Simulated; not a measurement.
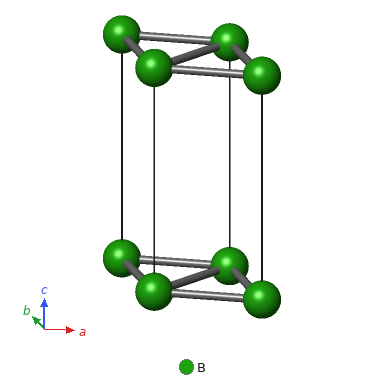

System: B, space group P6/mmm (No. 191). The picture shows the cell.

Starting cell:
```xyz
1
Lattice="1.7024 0.0000 0.0000 -0.8512 1.4744 0.0000 0.0000 0.0000 3.6354" Properties=species:S:1:pos:R:3 pbc="T T T"
B     0.0000    0.0000    0.0000
```

Calculation: biaxial strain in the xy plane and strain along z of a crystal, fractional coordinates fixed, by plane-wave density functional theory with PAW datasets, free energies less that of the undisturbed cell. Level: LDA, no spin polarisation.

wave cutoff 420 eV; k mesh 33×33×14; occupations Gaussian; smearing width 0.15 eV; k shift (0, 0, 0) (mesh steps); start as given.

What does the calculation give for the map of the energy change over strain zz and strain xx = yy? The grid: strain zz −0.05, 0, 0.05 ; strain xx = yy −0.05, 0, 0.05.

At the origin a neighbouring grid point lies 2 meV/atom lower, so the given structure isn't at the minimum of this landscape. The energy change is least, −2 meV/atom, at strain zz of −0.05 and strain xx = yy of 0, and largest, 131 meV/atom, at strain zz of 0.05 and strain xx = yy of 0.05. Near the origin the softest direction lies along strain zz; the curvature across the valley is 81.6 times that along it.

Energy change (meV/atom); rows strain xx = yy, columns strain zz:
|  | −0.05 | 0 | 0.05 |
| --- | --- | --- | --- |
| −0.05 | 108 | 112 | 117 |
| 0 | −2 | 0 | 5 |
| 0.05 | 124 | 126 | 131 |

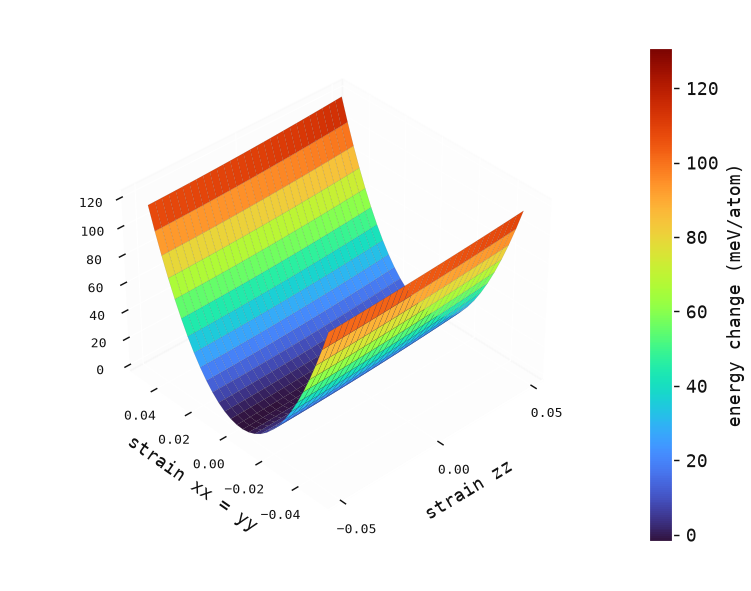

Caveats: reference crystal is not relaxed.

Timing: 9 of the runs behind this (LDA single point) took 4.1 to 6.3 s of wall time each (median 4.2 s), on one thread (processor not recorded). The program was a development build.
